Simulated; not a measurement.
A series of calculations on BAsO4

Part 1: Relaxation

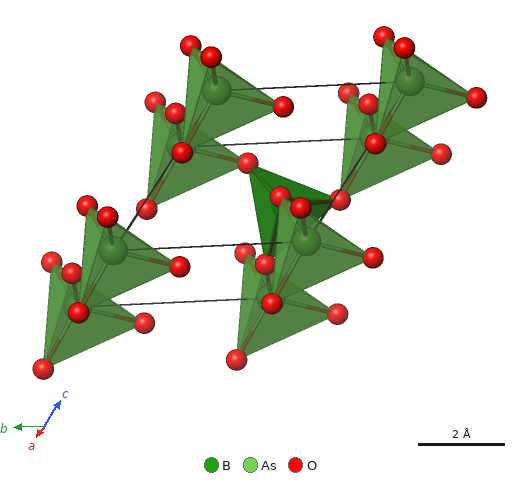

This is the input geometry for a relaxation of solid BAsO₄ (set up in I-4). A polyhedral model of the cell of the calculation, seen from a free direction.

Case: volume × 0.97, shape and atoms relaxed.

Computed with DFT LDA, scalar-relativistic, plane waves, PAW.

Input file:
```yaml
crystal:
  lattice:
    - [-2.1968798859, 2.1968798859, 3.3368097782]
    - [2.1968798859, -2.1968798859, 3.3368097782]
    - [2.1968798859, 2.1968798859, -3.3368097782]
  atoms:
    - { symbol: B, position: [0.75, 0.25, 0.5] }
    - { symbol: As, position: [0.0, 0.0, 0.0] }
    - { symbol: O, position: [0.4100206781, 0.2959636621, 0.4404234121] }
    - { symbol: O, position: [0.7040363379, 0.14445975, 0.114057016] }
    - { symbol: O, position: [0.85554025, 0.969597266, 0.5595765879] }
    - { symbol: O, position: [0.030402734, 0.5899793219, 0.885942984] }
basis:
  ecutwfc: 420
kpoints:
  mp_grid: { grid: [8, 8, 8] }
hamiltonian:
  xc: lda
scf:
  occupations: { method: gaussian, width: 0.02 }
output:
  forces: true
  stress: true
  eigenvalues: true
relax:
  adjacent_minimum: "off"
  f_tol: 0.01
  max_steps: 30
  cell: { stress_tol: 0.1, fix: [volume] }
```

Command:
```bash
dft run input.yaml --threads 1 --pin off --max-ram 2560MiB --backend cpu --events-out ev --progress --plain --runs-dir out
```

Q: Predict the outcome.

A: Over 4 accepted moves (5 points after the start) the energy falls by 4.6 meV per atom. The largest force component goes from 0.45 to 0.0045 eV/Å. The pressure goes from 6.23 to 1.71 GPa. The SCF was repeated once at an unchanged geometry on a basis and grid sized afresh for the cell, which shifted the energy by 0.1 meV per atom at most. The largest moves relative to the cell, 0.031 Å, are those of O3, O4, O5 and O6. O5 goes roughly along [0 −1 −1]. As and B stay in place. The drawn cell changes at constant volume: a = b = c 4.559 → 4.570 Å (+0.2 %), α 122.4° → 122.8°, β 122.4° → 122.8°, γ 85.9° → 85.3°. Among the contacts that change: As2–O3 1.668 → 1.684 Å, B1–O3 1.444 → 1.456 Å. The space group stays I-4 (No. 82). The run took 100 s on 1 thread of Arm Neoverse V1 (shared host), peak memory 0.43 GiB.

Step by step:

```tsv
step	E − E(0), meV/atom	largest force component, eV/Å	pressure, GPa	note
0	0.00	0.4494	6.23	
1	-2.84	0.2761	4.44	
2	-4.50	0.0478	1.73	
3	-4.50	0.0577	1.64	
4	-4.54	0.0044	1.70	
5	-4.61	0.0045	1.71	same geometry, new basis
```

Part 2: Relaxation

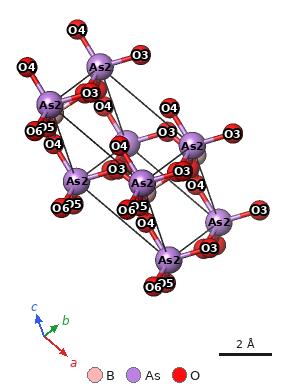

Starting structure of solid BAsO₄ (set up in I-4). Style: ball-and-stick. Shown: the cell of the calculation, slightly off an axis.

Case: volume × 1.06, shape and atoms relaxed.

Computed with DFT LDA, scalar-relativistic, plane waves, PAW.

Input file:
```yaml
crystal:
  lattice:
    - [-2.2713310856, 2.2713310856, 3.411279593]
    - [2.2713310856, -2.2713310856, 3.411279593]
    - [2.2713310856, 2.2713310856, -3.411279593]
  atoms:
    - { symbol: B, position: [0.75, 0.25, 0.5] }
    - { symbol: As, position: [0.0, 0.0, 0.0] }
    - { symbol: O, position: [0.4091761617, 0.2889769204, 0.4326779348] }
    - { symbol: O, position: [0.7110230796, 0.1437010144, 0.1201992413] }
    - { symbol: O, position: [0.8562989856, 0.9764982269, 0.5673220652] }
    - { symbol: O, position: [0.0235017731, 0.5908238383, 0.8798007587] }
basis:
  ecutwfc: 420
kpoints:
  mp_grid: { grid: [8, 8, 8] }
hamiltonian:
  xc: lda
scf:
  occupations: { method: gaussian, width: 0.02 }
output:
  forces: true
  stress: true
  eigenvalues: true
relax:
  adjacent_minimum: "off"
  f_tol: 0.01
  max_steps: 30
  cell: { stress_tol: 0.1, fix: [volume] }
```

Run as
```bash
dft run input.yaml --threads 1 --pin off --max-ram 2560MiB --backend cpu --events-out ev --progress --plain --runs-dir out
```

### Predict the outcome.

The largest moves relative to the cell, 0.031 Å, are those of O3, O4, O5 and O6. O6 goes roughly along [−1 0 −1]. B and As stay in place. The drawn cell changes at constant volume: a = b = c 4.686 → 4.678 Å (−0.2 %), α 122.0° → 121.7°, β 122.0° → 121.7°, γ 86.6° → 87.0°. Among the contacts that change: As2–O3 1.703 → 1.688 Å, B1–O3 1.475 → 1.463 Å. The space group stays I-4 (No. 82). Over 4 accepted moves (6 points after the start) the energy falls by 3.9 meV per atom. Largest force component: 0.37 eV/Å at the start, 0.0013 eV/Å at the end. Pressure: −6.36 GPa at the start and −2.77 GPa at the end. The line search rejected the trial step at point 3 of the run, counted from 0. At 1 point the geometry stayed and the basis and grid were re-selected for the new cell (energy shift of less than 0.05 meV per atom at most each time).

History of the run:

```json
{"step": "0", "E − E(0), meV/atom": "0.00", "largest force component, eV/Å": "0.3720", "pressure, GPa": "-6.36", "note": ""}
{"step": "1", "E − E(0), meV/atom": "-2.40", "largest force component, eV/Å": "0.2288", "pressure, GPa": "-4.99", "note": ""}
{"step": "2", "E − E(0), meV/atom": "-3.78", "largest force component, eV/Å": "0.0724", "pressure, GPa": "-2.79", "note": ""}
{"step": "3", "E − E(0), meV/atom": "-3.73", "largest force component, eV/Å": "0.1091", "pressure, GPa": "-2.64", "note": "rejected"}
{"step": "4", "E − E(0), meV/atom": "-3.84", "largest force component, eV/Å": "0.0054", "pressure, GPa": "-2.76", "note": ""}
{"step": "5", "E − E(0), meV/atom": "-3.85", "largest force component, eV/Å": "0.0012", "pressure, GPa": "-2.77", "note": ""}
{"step": "6", "E − E(0), meV/atom": "-3.86", "largest force component, eV/Å": "0.0013", "pressure, GPa": "-2.77", "note": "same geometry, new basis"}
```

Part 3: A change

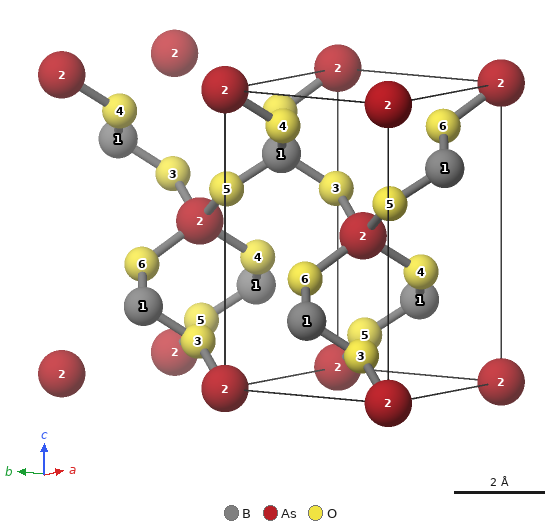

This is a crystal of BAsO4 (set up in I-4). The picture is a ball-and-stick view of the conventional cell (2 times the calculation's cell), repeated 1 × 2 × 1 with one cell outlined, seen from a free direction. Lengths and directions refer to the drawn axes.

Level of theory: DFT LDA, scalar-relativistic, plane waves, PAW. (plane-wave cutoff 420 eV; k-point mesh 8 × 8 × 8; occupations gaussian; smearing width 0.02 eV; no spin polarisation)

Change: The volume is changed by +3.0 %. The cell's shape and the atoms are relaxed at that volume.

Input
```yaml
crystal:
  lattice:
    - [-2.2412732584, 2.2412732584, 3.4042382435]
    - [2.2412732584, -2.2412732584, 3.4042382435]
    - [2.2412732584, 2.2412732584, -3.4042382435]
  atoms:
    - { symbol: B, position: [0.75, 0.25, 0.5] }
    - { symbol: As, position: [0.0, 0.0, 0.0] }
    - { symbol: O, position: [0.4100206781, 0.2959636621, 0.4404234121] }
    - { symbol: O, position: [0.7040363379, 0.14445975, 0.114057016] }
    - { symbol: O, position: [0.85554025, 0.969597266, 0.5595765879] }
    - { symbol: O, position: [0.030402734, 0.5899793219, 0.885942984] }
basis:
  ecutwfc: 420
kpoints:
  mp_grid: { grid: [8, 8, 8] }
hamiltonian:
  xc: lda
scf:
  occupations: { method: gaussian, width: 0.02 }
output:
  forces: true
  stress: true
  eigenvalues: true
relax:
  adjacent_minimum: "off"
  f_tol: 0.01
  max_steps: 30
  cell: { stress_tol: 0.1, fix: [volume] }
```

Run as
```bash
dft run input.yaml --threads 1 --pin off --max-ram 2560MiB --backend cpu --events-out ev --progress --plain --runs-dir out
```

What is the effect?

The volume changes by +3.0 %, with a = b 4.439 → 4.499 Å (+1.4 %), c 6.742 → 6.758 Å (+0.2 %). The largest moves relative to the cell, 0.031 Å, are those of O3, O4, O5 and O6. O4 goes roughly along +b. B and As stay in place. The space group stays I-4 (No. 82). The energy rises by 1.6 meV per atom. The pressure goes from 0.0 to −1.5 GPa.

Drawn alike, the variant:

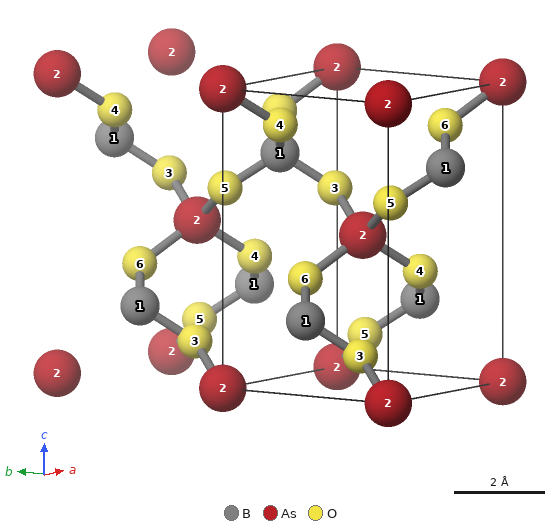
